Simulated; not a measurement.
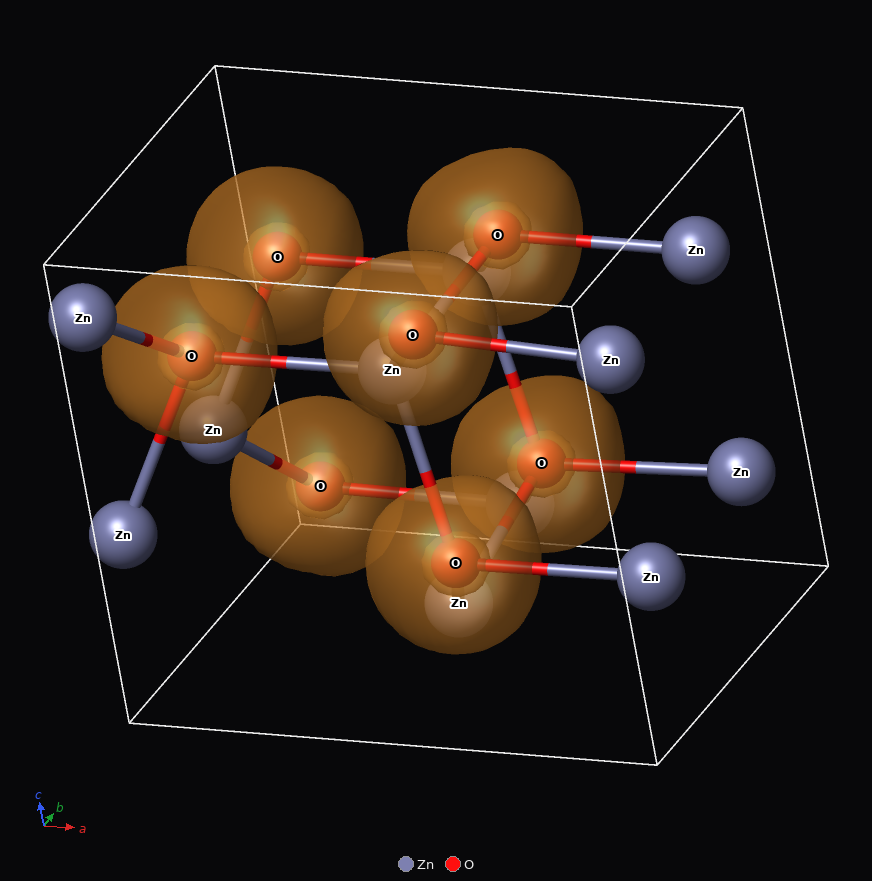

Figure. Zn8O7 (cell charge +1, with a compensating background) (cell with a defect). Isosurface of the ELF at 0.65 (orange), seen slightly off an axis. Core shells and regions of very low density are left out. Sticks mark near contacts.

Spin-polarised.

Theory: DFT PBE, scalar-relativistic, plane waves, PAW.

In a PAW calculation such maps are meaningful between the atoms, not at the nuclei.

```
Zn O
1.0
     0.00000    0.00000   -5.29323
    -6.55878    0.00000    0.00000
     3.27939    5.68007    0.00000
Zn O
8 7
Direct
  0.54328 0.33333 0.16667
  0.49698 0.83100 0.16199
  0.49698 0.33801 0.66900
  0.49698 0.83100 0.66900
  0.99289 0.68426 0.34213
  0.99289 0.15787 0.34213
  0.99216 0.66667 0.83333
  0.99289 0.15787 0.81574
  0.11905 0.83299 0.16598
  0.11905 0.33402 0.66701
  0.11905 0.83299 0.66701
  0.61908 0.66753 0.33376
  0.61908 0.16624 0.33376
  0.61780 0.66667 0.83333
  0.61908 0.16624 0.83247
```

> Describe the localisation domains.

At this value the surface marks out seven regions wrapped around O (the valence shell of each), counted in one cell of 15 atoms. Any copies at cell faces, edges or corners count once. Profiles from the grid: Zn–O (1.94 Å): the ELF peaks at about 0.85 in the valence shell of O, 0.6 Å from its nucleus, and is about 0.25 at the midpoint (no localised pair shows between them). Zn–O (1.98 Å): the ELF peaks at about 0.85 in the valence shell of O, 0.6 Å from its nucleus, and is about 0.25 at the midpoint; no localised pair shows between them.

Time and hardware: the PBE relaxation behind this (15 atoms in its input) took 19 s on 4 threads of Arm Neoverse V2, with a peak memory of 0.72 GiB. Launch command: `dft run input.yaml --threads 4 --pin off --max-ram 10240MiB --backend cpu --events-out ev --progress --plain --runs-dir out`. The host was shared, so the time is rough. The program was a development build.
